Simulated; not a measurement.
Single-point calculation, with input and output: AlNi

The run: single-point calculation of AlNi (Cmmm, 2 atoms in the cell). Method and program: DFT PBEsol, scalar-relativistic, plane waves, PAW, no spin polarisation.

The structure derives from an entry of the Crystallography Open Database. It belongs to a series of runs on one base structure; here: strain +0.0100 x Voigt [0, 0, 0, 0, 1, 0], atoms carried along. Figures and captions count atoms from 1; the log counts them from 0 in places.

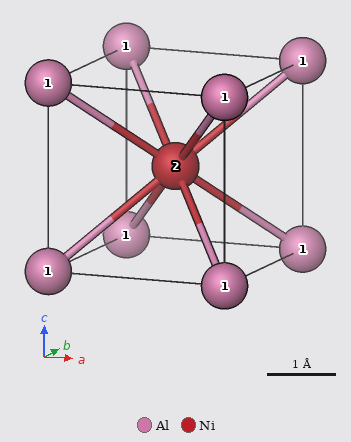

**Figure 1.** The input geometry (ball-and-stick view of the cell of the calculation, seen slightly off an axis; atoms are numbered from 1 in the order of the input). An atom can appear more than once, as a periodic image.

Summary

- outcome: converged
- space group (tolerance 0.01 Å): Cmmm (65)
- electrons treated: 21
- free energy: −6330.8667 eV
- Fermi energy: 14.189 eV
- gap on the k-point mesh: none (metallic)
- pressure: 0.04 GPa
- largest force (length of the vector): under 0.001 eV/Å
- hardware: 1 thread of Intel Xeon @ 2.50GHz (Skylake/Cascade Lake), 189 GiB of memory available, shared host
- wall time: 59 s
- peak memory: 0.65 GiB

Notes

The run has no spin polarisation, so a magnetic state may lie lower.

The input
```yaml
crystal:
  lattice:
    - [2.8621655516, 0.0, 0.0143108278]
    - [0.0, 2.8621655516, 0.0]
    - [0.0143108278, 0.0, 2.8621655516]
  atoms:
    - { symbol: Al, position: [0.0, 0.0, 0.0] }
    - { symbol: Ni, position: [0.5, 0.5, 0.5] }
basis:
  ecutwfc: 420
kpoints:
  mp_grid: { grid: [20, 20, 20] }
hamiltonian:
  xc: pbesol
scf:
  occupations: { method: gaussian, width: 0.15 }
output:
  forces: true
  stress: true
  eigenvalues: true
  write_density: true
  write_potential: true
  elf: true
  volumetric_format: npy
```

Run as:
```bash
dft run input.yaml --threads 1 --pin off --max-ram 2560MiB --backend cpu --events-out ev --progress --plain --runs-dir out
```

Log
```
Engine: dft, x86_64-unknown-linux-gnu
Pseudopotentials: kind: paw
Pseudopotential: Al, paw, valence charge 3, recommended cutoff 420 eV (normal), Al.paw
Pseudopotential: Ni, paw, valence charge 18, recommended cutoff 420 eV (normal), Ni.paw
Functional definition: PBEsol
  exchange = pbesol_x
  correlation = pbesol_c
Crystal: 2 atoms, lattice volume = 23.446 Å³
Basis set: ecut = 420 eV, 461 PW (Γ), exchange–correlation on 40×40×40 points (8 copies of the dense FFT grid, shifted against one another)
Bands: 15, of which v1, the nominal top of the filled ones, is band 11 counted from 1 (10 counted from 0)
Symmetry: 8 space group operations
Space group: Cmmm (ITA 65), of the structure as read, at distance tolerance 2.9e-5 Å
k-points: 1221 of 8000
Non-local potential: Al, projectors of the file, l = 0: 2, l = 1: 2, l = 2: 1
Non-local potential: Ni, projectors of the file, l = 0: 3, l = 1: 2, l = 2: 3, l = 3: 1
PAW form: soft (Blöchl's): semilocal exchange-correlation on the pseudo side does not see the compensation charge
PAW frozen core: Al, regenerated for the run's functional, and the local potential with it (the file was generated under x = pbe(κ = 0.804, μ = 0.2195149727645171), c = pbe(β = 0.06672455060314922))
PAW frozen core: Ni, regenerated for the run's functional, and the local potential with it (the file was generated under x = pbe(κ = 0.804, μ = 0.2195149727645171), c = pbe(β = 0.06672455060314922))
PAW one-centre angular grid: Al, 110 points (default); XC on 64 Gauss nodes
PAW one-centre angular grid: Ni, 590 points (default); XC on 64 Gauss nodes
Initial density: superposition of atomic densities (neutral atoms: chi_scale 0, normalization atom), corrected by the library's trained network
Initial wavefunctions: pseudopotential atomic-orbital guess
Functional: x = pbesol(κ = 0.804, μ = 0.12345679012345678), c = pbesol(β = 0.046)
SCF iter   1: F=—  HF=-6330.873662 eV  |F-HF|=—  |Δ(HF+E_count)|=         —  Δρ=1.93e-2  dr2=5.05e-2  ethr=1.77e-3  ⟨swp⟩=4.4  Hψ=82026  notcnv=0
preconditioner: auto → none  [metal: Δε(μ)=0.002 eV  Ē_g=9.762 eV  σ=0.150 eV  W_gap=0.01  n_scr=6 (ndim 8)  ℏωp=27.6 eV  f_vac=0.000  D(μ)=0.89/eV (n_scr^D=6)  sad-step TF]
SCF iter   2: F=—  HF=-6330.867542 eV  |F-HF|=—  |Δ(HF+E_count)|=   6.12e-3  Δρ=6.62e-3  dr2=6.82e-3  ethr=2.40e-4  ⟨swp⟩=1.7  Hψ=29610  notcnv=0  defer=58
SCF iter   3: F=—  HF=-6330.866771 eV  |F-HF|=—  |Δ(HF+E_count)|=   7.71e-4  Δρ=1.01e-3  dr2=1.72e-4  ethr=3.25e-5  ⟨swp⟩=1.0  Hψ=18013  notcnv=0  defer=63
SCF iter   4: F=—  HF=-6330.866747 eV  |F-HF|=—  |Δ(HF+E_count)|=   2.35e-5  Δρ=7.02e-5  dr2=3.57e-7  ethr=8.19e-7  ⟨swp⟩=1.3  Hψ=19519  notcnv=0  defer=64
SCF iter   5: F=—  HF=-6330.866750 eV  |F-HF|=—  |Δ(HF+E_count)|=   2.71e-6  Δρ=1.15e-5  dr2=2.16e-8  ethr=1.70e-9  ⟨swp⟩=2.0  Hψ=30216  notcnv=0  defer=64
SCF iter   6: F=-6330.866750 eV  HF=-6330.866750 eV  |F-HF|=1.30e-10  |Δ(HF+E_count)|=  1.70e-10  Δρ=8.85e-7  dr2=1.35e-10  ethr=1.03e-10  ⟨swp⟩=6.0  Hψ=97205  notcnv=0
SCF 1 converged in 6 iterations: F = -6330.866750 eV  dr2 = 1.35e-10
  greatest PAW one-centre occupation: 1.001 electrons in one spin orbital (limit 2), on the Ni atom at site 1 (counted from 0), in its partial waves of l = 1
```

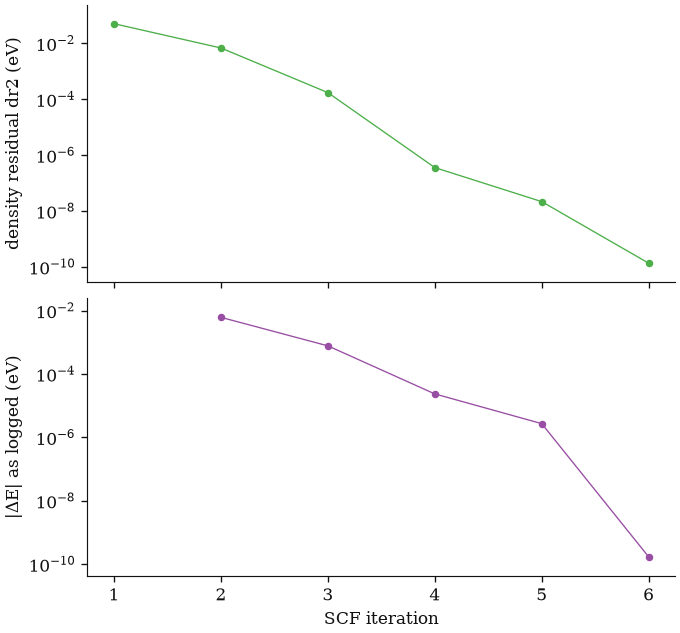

**Figure 2.** Convergence of the self-consistent field: density residual dr2 and size of the energy change against the SCF iteration. The residual falls at every step.

```
SCF converged after 6 iterations
Free energy (F): -6330.866750 eV
Harris-Foulkes:  -6330.866750 eV  (|F-HF|=1.30e-10)
Internal energy: -6330.856939 eV  (E = F + TS)
E sigma→0 (E₀):  -6330.861844 eV
Entropy (-TS):   -0.009811 eV (-4.905 meV/atom)
Fermi energy:    14.188557 eV
--- Per-component energies (eV) ---
  E_band       = -331.577055
  E_kinetic    = 312.141269
  E_local      = -4418.773203  (includes V_loc(G=0)·N_el)
  E_nonlocal   = 648.677281
  E_hartree    = 1900.165467
  E_xc         = -125.917290
  E_vxc        = -141.154531  (∫ρ·V_xc dr)
  E_paw        = -2052.770087  (= ΣΔE_a)
  E_vpaw       = -532.800164  (= ΣTr[D̂ρ^β])
  E_aug_tail   = 0.000399  (compensation charges beyond the density's cutoff)
  E_ewald      = -2594.597203
  E_core_change = 0.216428  (= ΣΔE_core)
  E_smearing   = -0.009811  (= −TS)
  E_closure    = 0.000000  (closes the sum)
  Σ components = -6330.866750   (vs F -6330.866750, Δ=0.00e0)
--- Forces (eV/Å), atoms counted from 1 ---
  atom   1  Al    -0.00000000     0.00000000     0.00000000
  atom   2  Ni     0.00000000     0.00000000     0.00000000
  max |Σ_I F_I| component: 7.58e-29 eV/Å
--- Stress (GPa, compression-positive) ---
        0.039938       0.000000      -1.270322
        0.000000       0.047584       0.000000
       -1.270322       0.000000       0.039938
  P = ⅓ Tr σ = 0.0425 GPa (0.425 kbar)
--- Band table (eV; the first three rows and the last of 1221) ---
  k-point 0: bands = ["-88.8543", "-49.4060", "-49.4023", "-49.3985", "2.8896", "10.8498", "10.8503", "12.6040", "12.6170", "12.6307", "19.7124", "19.7447", "19.7797", "22.3700", "22.3706"]
  k-point 1: bands = ["-88.8543", "-49.4063", "-49.4022", "-49.3988", "2.9363", "10.8474", "10.8612", "12.5902", "12.5959", "12.6256", "19.1930", "19.8068", "19.8096", "22.3718", "22.8772"]
  k-point 2: bands = ["-88.8541", "-49.4073", "-49.4021", "-49.3994", "3.0763", "10.8332", "10.8943", "12.5342", "12.5359", "12.6281", "18.1269", "19.9899", "19.9913", "22.3768", "23.7941"]
  k-point 1220: bands = ["-88.8496", "-49.4264", "-49.4230", "-49.4195", "9.9722", "9.9847", "9.9979", "13.1941", "13.1942", "16.0517", "16.1155", "16.1915", "18.0787", "18.7011", "18.7557"]
```

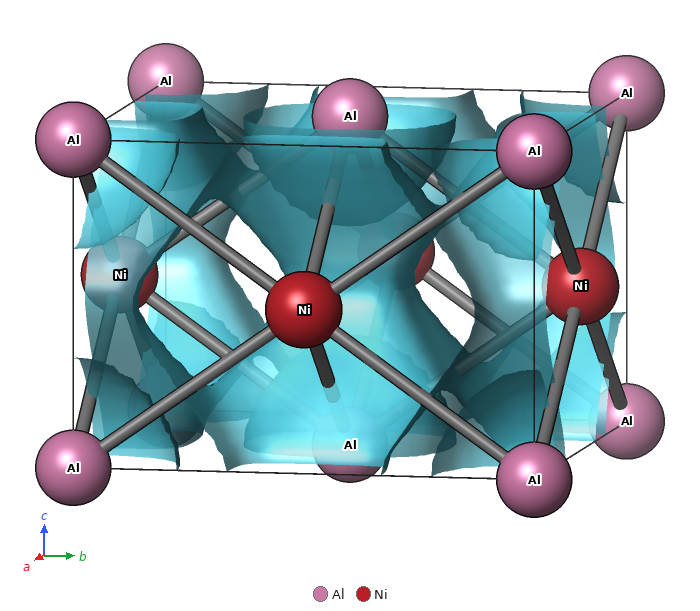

**Figure 3.** Isosurface of the electron localisation function at 0.45 (cyan), seen slightly off an axis. Only the valence region is drawn (cores and ρ < 0.01 e/Å³ removed). Sticks mark near contacts. The outline is the cell set on symmetry axes. The ELF exceeds this value in one network that runs through the whole crystal, counted in one cell of 4 atoms. Along the contacts the grid gives the following. Al–Ni (2.47 Å): the ELF is about 0.40 at the midpoint (metallic bonding. The plotted fields are those of the smooth pseudo-waves, so they aren't physical inside the PAW spheres.

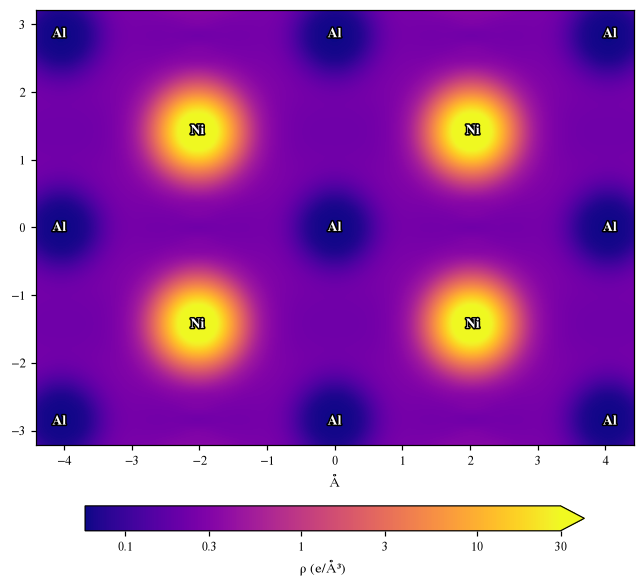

**Figure 4.** Valence charge density (pseudo) on the (100) plane of the conventional cell. The section cuts through Al and Ni sites. Al–Ni (2.49 Å): ρ at the midpoint is about 0.3 e/Å³. Away from the nuclei the density in this plane falls to 0.22 e/Å³ at its lowest.
